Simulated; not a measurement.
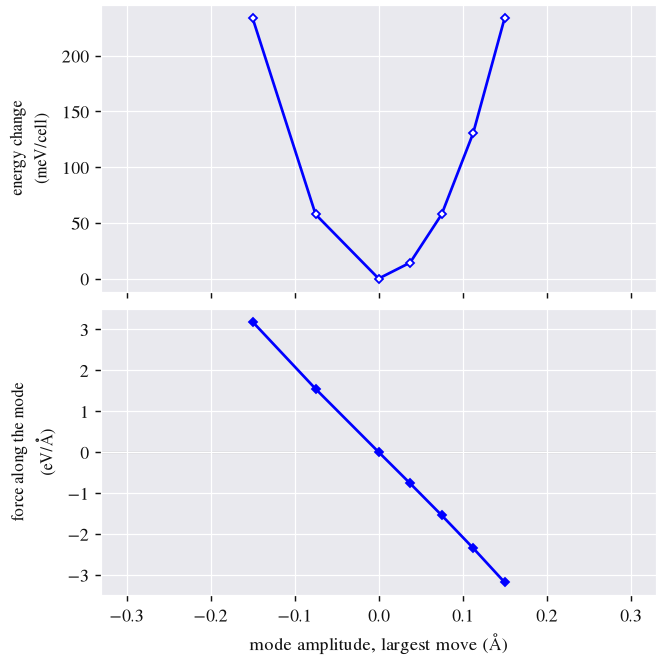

The figure shows the energy change and force along the mode against mode amplitude for AlGaN₂, space group P-4m2 (No. 115).

The given structure:
```xyz
4
Lattice="3.1153 0.0000 0.0000 0.0000 3.1153 0.0000 0.0000 0.0000 4.3843" Properties=species:S:1:pos:R:3 pbc="T T T"
Al    1.5576    1.5576    2.1922
Ga    0.0000    0.0000    0.0000
N     1.5576    0.0000    3.2446
N     0.0000    1.5576    1.1397
```

Displacement pattern for amplitude 1 (x, y, z for each atom, in the order of the cell):
```csv
atom,x,y,z
Al1,-0.01,-0.16,0.00
Ga2,0.00,-0.15,0.00
N3,0.03,0.03,0.00
N4,0.00,1.00,0.00
```

Computed with an electronic-structure code: a normal mode of the cell frozen into a crystal at growing amplitude, by plane-wave density functional theory with PAW datasets, free energies less that of the undisturbed cell; scalar-relativistic. Level: LDA, no spin polarisation.

```json
{"setting": "wave cutoff", "value": "420 eV"}
{"setting": "k mesh", "value": "8×8×6"}
{"setting": "occupations", "value": "Gaussian"}
{"setting": "smearing width", "value": "0.05 eV"}
{"setting": "k shift", "value": "(0, 0, 0) (mesh steps)"}
{"setting": "start", "value": "relaxed"}
```

The points at mode amplitude −0.225, −0.075, 0.15 and 0.3 follow from computed ones by symmetry.

The points at mode amplitude −0.3000 Å, −0.2250 Å, 0.1875 Å, 0.2250 Å, 0.2625 Å and 0.3000 Å are left out of the plot. What values does the calculation give there?

```json
{"mode amplitude, largest move (Å)": "-0.3000", "energy change (meV/cell)": "990.9", "force along the mode (eV/Å)": "7.1"}
{"mode amplitude, largest move (Å)": "-0.2250", "energy change (meV/cell)": "539.4", "force along the mode (eV/Å)": "5.0"}
{"mode amplitude, largest move (Å)": "0.1875", "energy change (meV/cell)": "369.6", "force along the mode (eV/Å)": "-4.1"}
{"mode amplitude, largest move (Å)": "0.2250", "energy change (meV/cell)": "539.4", "force along the mode (eV/Å)": "-5.0"}
{"mode amplitude, largest move (Å)": "0.2625", "energy change (meV/cell)": "745.7", "force along the mode (eV/Å)": "-6.0"}
{"mode amplitude, largest move (Å)": "0.3000", "energy change (meV/cell)": "990.9", "force along the mode (eV/Å)": "-7.1"}
```

Time and hardware: 9 of the runs behind this (LDA single point; inputs of 4 atoms) took 3.8 to 4.8 s of wall time each (median 3.9 s), on 1 to 2 threads of Intel Xeon Platinum 8375C (Ice Lake) or Intel Xeon Platinum 8488C (Sapphire Rapids). Launch command of the longest: `dft run input.yaml --threads 2 --pin off --max-ram 5120MiB --backend cpu --events-out ev --progress --plain --runs-dir out`. The hosts were shared, so the times are rough. The program was a development build.
